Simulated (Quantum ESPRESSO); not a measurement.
# ZnS: 7 runs along one coordinate

System: ZnS (P6₃mc, 12 atoms in the cell).
Method: Kohn-Sham DFT of a periodic cell, PBEsol, GBRV 1.5 PBEsol, no spin polarisation (Quantum ESPRESSO 7.5).

The 7 runs differ only in the geometry, by an even scaling of the cell at fixed fractional positions. The structure derives from an entry of the Crystallography Open Database.

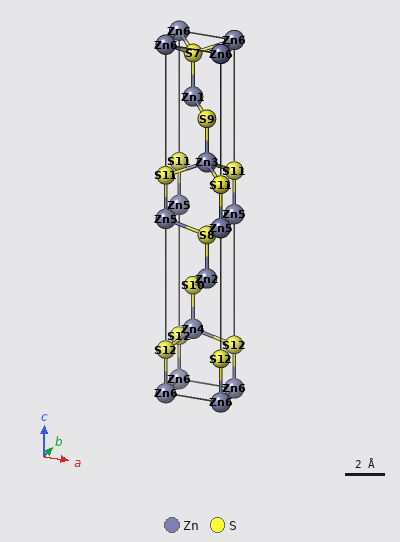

Figure 1. The structure of run 4 (ball-and-stick view of the cell of the calculation, seen slightly off an axis; atoms are numbered from 1 in the order of the input).

**Input of run 4**
```
&CONTROL
  calculation = 'scf'
  prefix = 'pwscf'
  outdir = './tmp'
  pseudo_dir = './pseudo'
  tprnfor = .true.
  tstress = .true.
  disk_io = 'nowf'
/
&SYSTEM
  ibrav = 0
  nat = 12
  ntyp = 2
  ecutwfc = 45
  ecutrho = 360
  nbnd = 98
  occupations = 'smearing'
  smearing = 'fd'
  degauss = 0.00367493
/
&ELECTRONS
  conv_thr = 2.4d-09
  electron_maxstep = 120
  mixing_beta = 0.5
/
ATOMIC_SPECIES
Zn    65.3800 zn_pbesol_v1.uspp.F.UPF
S     32.0600 s_pbesol_v1.4.uspp.F.UPF
CELL_PARAMETERS angstrom
   3.8120000000    0.0000000000    0.0000000000
  -1.9060000000    3.3012888392    0.0000000000
   0.0000000000    0.0000000000   18.6899900000
ATOMIC_POSITIONS crystal
Zn     0.3333333333    0.6666666667    0.8333300000
Zn     0.6666666667    0.3333333333    0.3333300000
Zn     0.6666666667    0.3333333333    0.6666700000
Zn     0.3333333333    0.6666666667    0.1666700000
Zn     0.0000000000    0.0000000000    0.5000000000
Zn     0.0000000000    0.0000000000    0.0000000000
S      0.3333333333    0.6666666667    0.9583300000
S      0.6666666667    0.3333333333    0.4583300000
S      0.6666666667    0.3333333333    0.7916700000
S      0.3333333333    0.6666666667    0.2916700000
S      0.0000000000    0.0000000000    0.6250000000
S      0.0000000000    0.0000000000    0.1250000000
K_POINTS automatic
6 6 1 0 0 0
```

Command:
```bash
OMP_NUM_THREADS=1 mpirun -n 2 pw.x -nk 2 -in pw.in > pw.out
```

Lattice vectors (Å) and fractional positions of run 4:
```
   3.812000    0.000000    0.000000
  -1.906000    3.301289    0.000000
   0.000000    0.000000   18.689990
Zn  0.333333  0.666667  0.833330
Zn  0.666667  0.333333  0.333330
Zn  0.666667  0.333333  0.666670
Zn  0.333333  0.666667  0.166670
Zn  0.000000  0.000000  0.500000
Zn  0.000000  0.000000  0.000000
S   0.333333  0.666667  0.958330
S   0.666667  0.333333  0.458330
S   0.666667  0.333333  0.791670
S   0.333333  0.666667  0.291670
S   0.000000  0.000000  0.625000
S   0.000000  0.000000  0.125000
```

Run 3 differs from it as follows:
```diff
-   3.8120000000    0.0000000000    0.0000000000
-  -1.9060000000    3.3012888392    0.0000000000
-   0.0000000000    0.0000000000   18.6899900000
+   3.7864153365    0.0000000000    0.0000000000
+  -1.8932076683    3.2791318707    0.0000000000
+   0.0000000000    0.0000000000   18.5645500459
```

**Results, with one run withheld**

| run | volume per atom (Å³) | free energy per atom, from the lowest run given (meV) | pressure (GPa) | gap on the mesh (eV) |
| --- | --- | --- | --- | --- |
| 1 | 18.424 | 7.84 | 3.42 | 2.29 |
| 2 | 18.816 | 0.95 | 1.52 | 2.20 |
| 3 | 19.208 | ? | ? | ? |
| 4 | 19.600 | 0.00 | −1.71 | 2.02 |
| 5 | 19.992 | 5.12 | −3.07 | 1.94 |
| 6 | 20.384 | 13.30 | −4.32 | 1.85 |
| 7 | 20.776 | 24.42 | −5.39 | 1.77 |

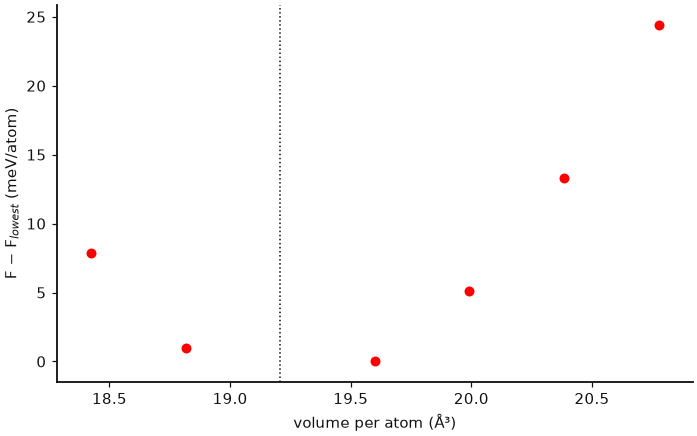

Figure 2. Free energy per atom of the runs given; the dotted line marks run 3.

Fit the runs given and predict run 3.

A cubic polynomial in V^(−2/3) (the Birch–Murnaghan form), fitted to the 6 runs given, misses them by at most 0.04 meV per atom. With x = V^(−2/3) − 0.13739 Å⁻², it reads F = 0.34592 − 2017.6 x + 5.4318e+05 x² + 9.6696e+05 x³ (meV per atom). At run 3 it gives −1.50 meV per atom, and the run itself gives −1.47. The slope of the fit gives a pressure −dF/dV of 0.16 GPa there, and the run prints −0.19 GPa. The two needn't agree exactly: the fit is approximate, and the printed stress carries an error of its own. The fit has its minimum at 19.247 Å³ per atom, where V d²F/dV² gives 78.7 GPa. Cell shape and fractional positions are held, so this is the stiffness under even scaling; the relaxed bulk modulus wasn't computed. The gap on the mesh goes, without turning, from 2.29 eV in run 1 to 1.77 eV in run 7; run 3 has 2.11 eV. These are gaps of this functional on this mesh, which can miss the band edges; they aren't the measured gap.

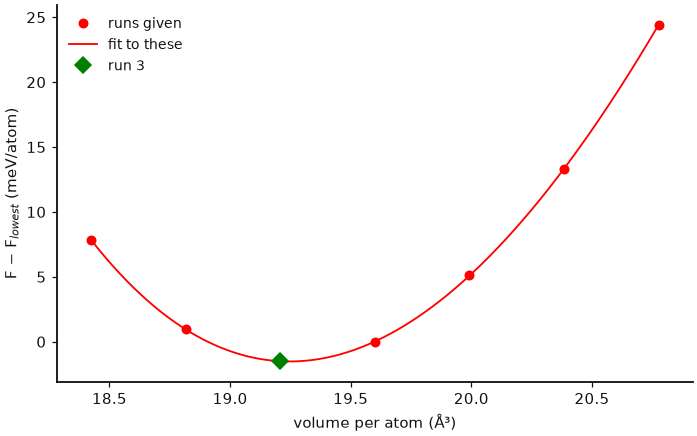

Figure 3. The fit and the withheld run.

**Some lines of the output (run 3)**
```
[...]
     total energy              =   -2912.19880821 Ry
     total energy              =   -2912.22783350 Ry
     total energy              =   -2912.22814993 Ry
     total energy              =   -2912.22825386 Ry
     total energy              =   -2912.22827499 Ry
     total energy              =   -2912.22827489 Ry
     total energy              =   -2912.22827586 Ry
     total energy              =   -2912.22827594 Ry
     total energy              =   -2912.22827595 Ry
     the Fermi energy is     8.1140 ev
!    total energy              =   -2912.22827595 Ry
     The total energy is F=E-TS. E is the sum of the following terms:
     Computing stress (Cartesian axis) and pressure
          total   stress  (Ry/bohr**3)                   (kbar)     P=       -1.91
```

Notes: Points of doubt noted for this run: coarse mesh.

Cost: 7 timed runs behind this (PBEsol single point; inputs of 12 atoms) needed 95 s to 1.9 min of wall time each (median 1.8 min), on 2 MPI ranks of Arm Neoverse V2. The hosts were shared with other jobs, which can slow a run.
